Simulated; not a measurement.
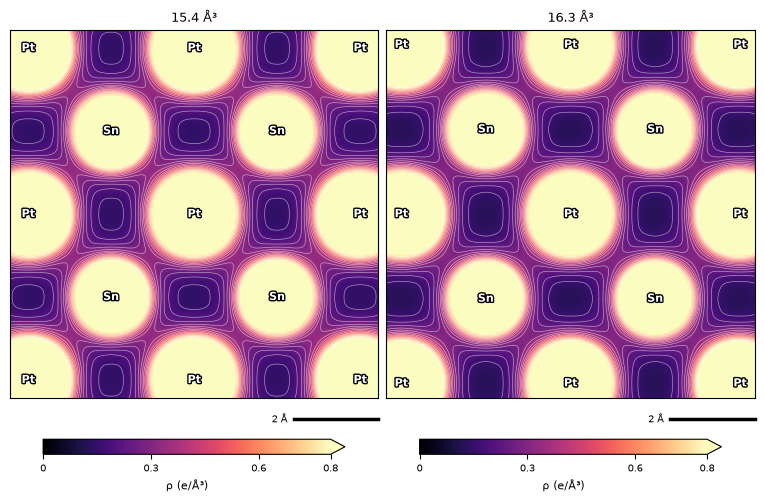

SnPt₃. The valence charge density (pseudo) of cells scaled evenly to different volumes (given per atom above each panel), on the (100) plane of each (indices in the axes of the cell below), at one length scale and on one colour scale.

These are results of an electronic-structure code, Kohn-Sham DFT of a periodic cell, PBEsol, built-in PAW, not measurements.

The density is the valence pseudo-density of a PAW calculation; it isn't the true density close to the nuclei.

The largest cell:

```cif
data_structure
_symmetry_space_group_name_H-M 'P 1'
_symmetry_Int_Tables_number 1
_cell_length_a 4.0265
_cell_length_b 4.0265
_cell_length_c 4.0265
_cell_angle_alpha 90.000
_cell_angle_beta 90.000
_cell_angle_gamma 90.000
_cell_volume 65.28
loop_
_atom_site_label
_atom_site_type_symbol
_atom_site_fract_x
_atom_site_fract_y
_atom_site_fract_z
_atom_site_occupancy
Pt1 Pt 0.50000 0.50000 0.00000 1
Pt2 Pt 0.50000 0.00000 0.50000 1
Pt3 Pt 0.00000 0.50000 0.50000 1
Sn1 Sn 0.00000 0.00000 0.00000 1
```

| volume (Å³/atom) | Sn–Pt contact in the plane (Å) | ρ at its midpoint (e/Å³) | pressure (GPa) | 
| --- | --- | --- | --- |
| 15.36 | 2.790 | 0.341 | 11.8 | 
| 15.68 | 2.809 | ? | ? | 
| 16.32 | 2.847 | 0.309 | −3.4 | 

Q: What values belong in the row with question marks?

A: Over the known rows ln ρ falls by 1.73 per Å of Sn–Pt distance (the line through the two), which gives 0.330 e/Å³ at 2.809 Å; the calculation gives 0.330 e/Å³. For the pressure, a straight line in volume between the neighbouring rows gives 6.7 GPa; the calculation gives 6.1, lower because pressure rises ever faster on compression.

Cost: 3 timed runs behind this (PBEsol single point; inputs of 4 atoms) took 4.6 to 6.3 s of wall time each, on one thread of Intel Xeon at 2.3 GHz. Launch command: `dft run input.yaml --threads 1 --pin off --max-ram 3584MiB --backend cpu --events-out ev --progress --plain --runs-dir out`. The hosts were shared, and the program was a development build.
